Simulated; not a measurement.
# SnGe7 (distorted or defective cell): what the fields show

```
CELL_PARAMETERS angstrom
0.00000 0.00000 5.76107
0.00000 -5.76107 0.00000
5.76107 0.00000 0.00000
ATOMIC_POSITIONS crystal
Sn 0.50000 0.50000 0.00000
Ge 0.50000 0.00000 0.50000
Ge 0.00000 0.50000 0.50000
Ge 0.00000 0.00000 0.00000
Ge 0.24133 0.24133 0.74133
Ge 0.24133 0.75867 0.25867
Ge 0.75867 0.24133 0.25867
Ge 0.75867 0.75867 0.74133
```

Level of theory: DFT PBE, scalar-relativistic, plane waves, PAW.

Core electrons are frozen (PAW), and the valence fields are smoothed inside the atomic spheres.

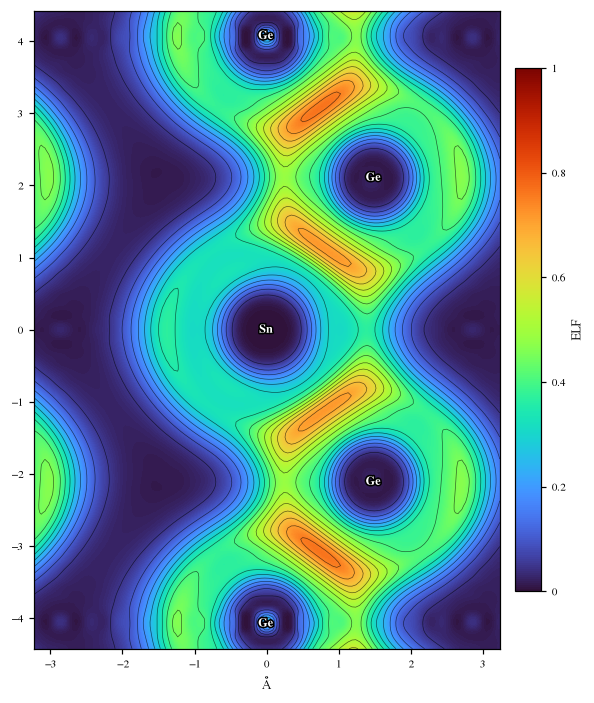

Figure 1. ELF on the (011) plane of the calculation cell.

> Read the bonding off the picture.

- The section cuts through Sn and Ge sites.
- Ge–Ge (2.47 Å): the ELF peaks at about 0.75 between the atoms.
- Sn–Ge (2.58 Å): the ELF peaks at about 0.70 between the atoms.

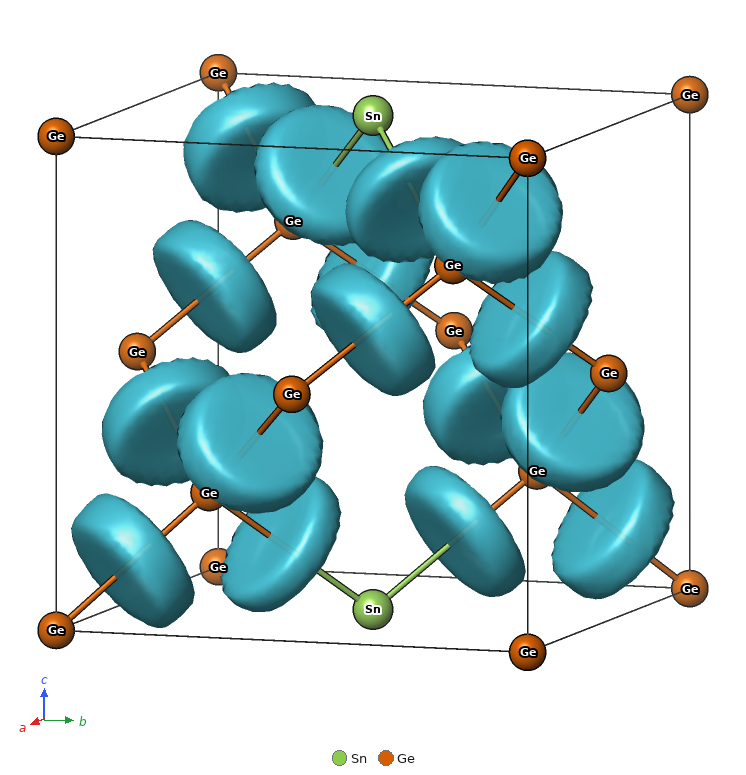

Figure 2. Isosurface of the ELF at 0.55 (cyan), seen slightly off an axis. Only the valence region is drawn (cores and ρ < 0.01 e/Å³ removed). Sticks mark near contacts.

> Where are the electrons localised?

The ELF exceeds this value in twelve regions between bonded Ge–Ge atoms and four regions between bonded Ge–Sn atoms, counted in one cell of 8 atoms. Regions shared between cells count once.

> Does the calculation make it a metal, or give it a gap?

It has no gap at the Fermi level at this level of theory.

The PBE relaxation behind this (8 atoms in its input) took 26 s on 2 threads of Arm Neoverse V2, with a peak memory of 0.5 GiB. Launch command: `dft run input.yaml --threads 2 --pin off --max-ram 5120MiB --backend cpu --events-out ev --progress --plain --runs-dir out`. The host was shared with other jobs. The program was a development build.
